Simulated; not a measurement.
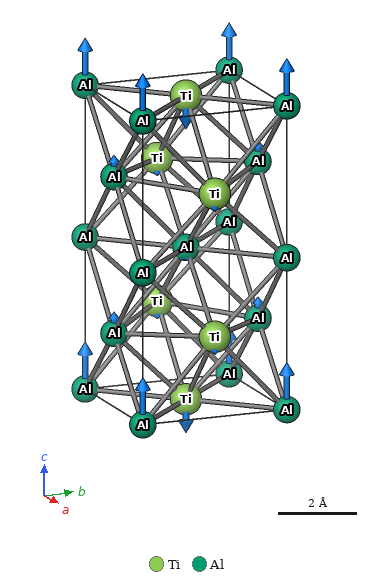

One vibrational mode of solid Ti₃Al₅ at the zone centre. The blue arrows give the relative displacements of the atoms. Style: ball-and-stick. Shown: the cell of the calculation, slightly off an axis.

Method: DFT PBEsol, scalar-relativistic, plane waves, PAW. Set-up: plane-wave cutoff 420 eV; k-point mesh 10 × 10 × 6; occupations fermi dirac; smearing width 0.15 eV; no spin polarisation.

The frequencies depend somewhat on the k-mesh and the smearing.

**Give the symmetry, activity and frequency of this mode.**

This is the B₁u mode at 7.49 THz, optical level 7 of 21, counted from below, infrared-active by symmetry. The Al (1c) atoms hardly move; the Al (1a) and Al (2s) sublattices move against the Ti (1f) and Ti (2r) and Al (1h) sublattices, along c; the kinetic energy is shared as Al 63 %, Ti 37 %. In this calculation the crystal has no gap, so free carriers would screen its infrared response.

A run of the PBEsol phonon calculation behind this needed 4.4 min (wall time) on 4 threads of Intel Xeon Platinum 8488C (Sapphire Rapids), with a peak memory of 2.5 GiB. The host was shared, and the program was a development build.
